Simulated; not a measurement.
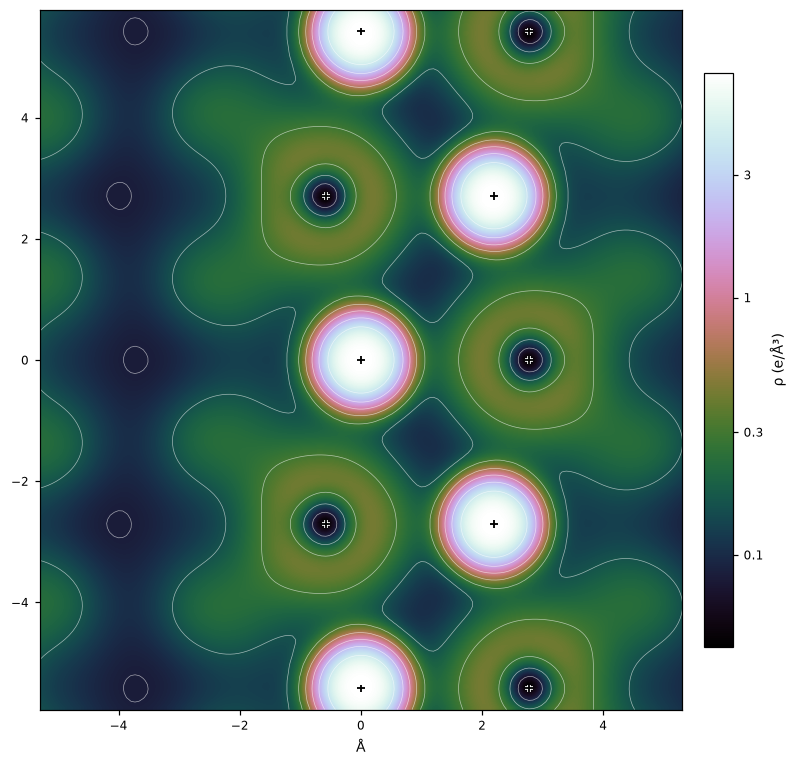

The valence electron density on a plane through atoms (crosses mark nuclei in the plane).

Level of theory: Kohn-Sham DFT of a periodic cell, PBEsol, built-in PAW.

Candidates:
A. AgClO$_{4}$, a = 4.98 Å, b = 4.98 Å, c = 6.75 Å, α = 90.00°, β = 90.00°, γ = 90.00°. Space group I-42m; not relaxed (largest force 1.2 eV/Å); computed pressure about 3 GPa in this cell.
B. ScSi, a = 3.99 Å, b = 9.91 Å, c = 3.67 Å, α = 90.00°, β = 90.00°, γ = 90.00°. Space group Cmcm; a cell that goes back to a database of computed crystals (as listed there, or changed since), not necessarily the ambient phase; computed pressure about −3 GPa in this cell.
C. Ti, a = 4.24 Å, b = 4.24 Å, c = 2.65 Å, α = 90.00°, β = 90.00°, γ = 120.00°. Space group P6/mmm; a cell that goes back to a database of computed crystals (as listed there, or changed since), not necessarily the ambient phase; computed pressure about 30 GPa in this cell.

Which candidate gave the map?

Answer. Candidate B: ScSi on the (101) plane of the conventional cell, which holds Sc and Si. Sc–Si (2.77 Å): the density is about 0.23 e/Å³ at the midpoint.

Wall times: PBEsol cell relaxation (3 atoms), 5.5 s on 2 threads; PBEsol single point (2 runs, 4 to 6 atoms), 2 to 10 s each on 1 to 2 threads. They ran on Intel Xeon 6975P-C (Granite Rapids) or Intel Xeon at 2.3 GHz. The times give a sense of scale, and aren't a controlled comparison. The hosts were shared, so the times are rough. The program was a development build.
